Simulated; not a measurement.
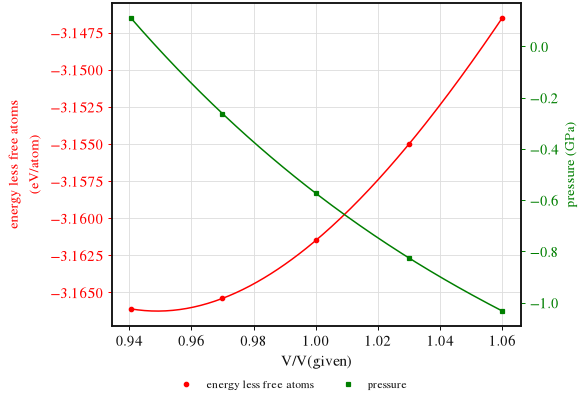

Method: periodic Kohn-Sham DFT of a crystal at fixed atoms, scaled to the stated factor times the given cell; pressure positive in compression, energy less spherical unpolarised free atoms. Level: PBEsol.

- method: all-electron LAPW
- relativity: scalar
- k mesh: 6×6×6
- occupations: Fermi–Dirac
- smearing width: 0.02 eV
- basis error target: 0.5 (meV/atom)
- nucleus: Gaussian

Structure:
```xyz
2
Lattice="0.0000 3.6610 3.6610 3.6610 0.0000 3.6610 3.6610 3.6610 0.0000" Properties=species:S:1:pos:R:3 pbc="T T T"
Cs    0.0000    0.0000    0.0000
Br    3.6610    3.6610    3.6610
```

Figure. Energy less free atoms and pressure against V/V(given) for CsBr, space group Fm-3m (No. 225).

V(given) is 49.07 Å³/atom.

The energy less free atoms rises from −3.1661 eV/atom at V/V(given) 0.941 to −3.1465 eV/atom at 1.060. The pressure falls from 0.112 GPa at V/V(given) 0.941 to −1.033 GPa at 1.060, and changes sign near 0.949. The volume at zero pressure from a fit of the pressures is 46.6 Å³/atom. The bulk modulus from that fit is 12.3 GPa.

Keep in mind: no spin-orbit coupling on heavy atoms.

One of the inputs:
```
crystal:
  lattice:
    - [0.0, 3.6610350593, 3.6610350593]
    - [3.6610350593, 0.0, 3.6610350593]
    - [3.6610350593, 3.6610350593, 0.0]
  atoms:
    - { symbol: Cs, position: [0.0, 0.0, 0.0] }
    - { symbol: Br, position: [0.5, 0.5, 0.5] }
kpoints:
  mp_grid: { grid: [6, 6, 6] }
  band_path:
    path:
      - [0.0, 0.0, 0.0]
      - [0.5, 0.0, 0.5]
      - [0.625, 0.25, 0.625]
      - [0.375, 0.375, 0.75]
      - [0.0, 0.0, 0.0]
      - [0.5, 0.5, 0.5]
      - [0.5, 0.25, 0.75]
      - [0.5, 0.0, 0.5]
    npoints: 8
scf:
  occupations: { method: fermi_dirac, width: 0.02 }
hamiltonian:
  xc: pbesol
  pseudopotentials: { kind: all_electron, lapw: { basis_error: 0.0005 } }
output:
  forces: true
  stress: true
  eigenvalues: true
  populations: true
  dos: { projected: true, de: 0.2, e_range: [-14, 8] }
```

Run times: 5 timed runs behind this (inputs of 2 atoms) took 3.7 to 7.7 s of wall time each (median 3.9 s), on one thread (processor not recorded). The program was a development build.
